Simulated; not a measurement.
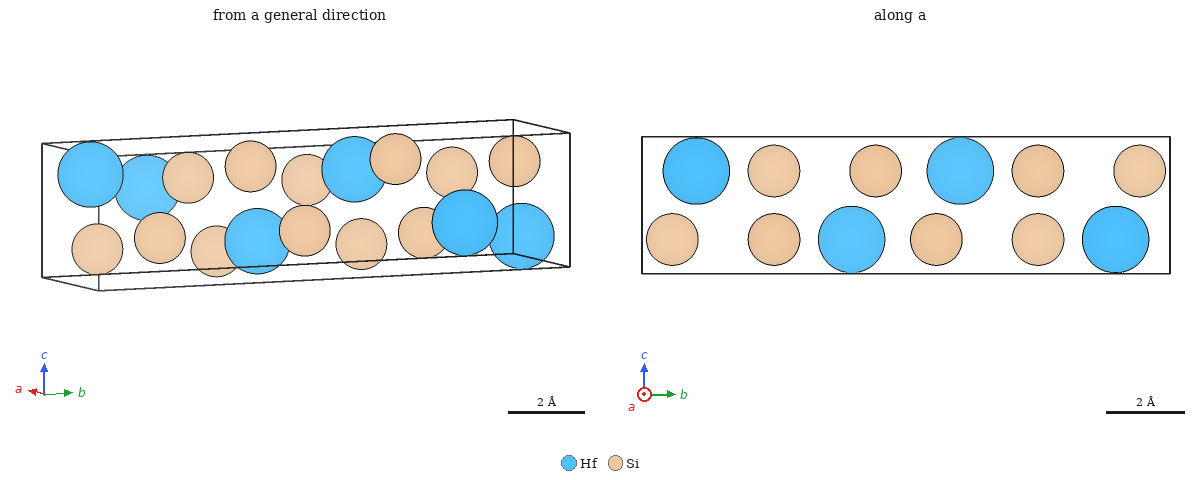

Spheres-only representation of a periodic structure, projected from a general direction and along the a axis. The edges of the conventional unit cell are marked.

Cell constants: a = 3.558 Å, b = 13.691 Å, c = 3.553 Å, α = 90.00°, β = 90.00°, γ = 90.00°.

### Formula?

HfSi$_{2}$. The cell holds 4 Hf, 8 Si, counting shared atoms by their share.

### Lattice type?

Base-centred orthorhombic.

### Name the space group.

Cmcm (No. 63), with Hf on 4c, Si on 4c and Si on 4c.

The model was built from a structure based on an entry of the Crystallography Open Database. It was relaxed at fixed volume with the program, DFT PBE, scalar-relativistic, plane waves, PAW.

At this level of theory the cell isn't at rest (compressed, at 21 GPa), so its distances can differ from those at equilibrium, the more so the softer the solid.

Timing: the PBE fixed-volume relaxation behind this (6 atoms in its input) took 2.5 min on 2 threads of Arm Neoverse V1, with a peak memory of 0.74 GiB. The host was shared with other jobs. The program was a development build.
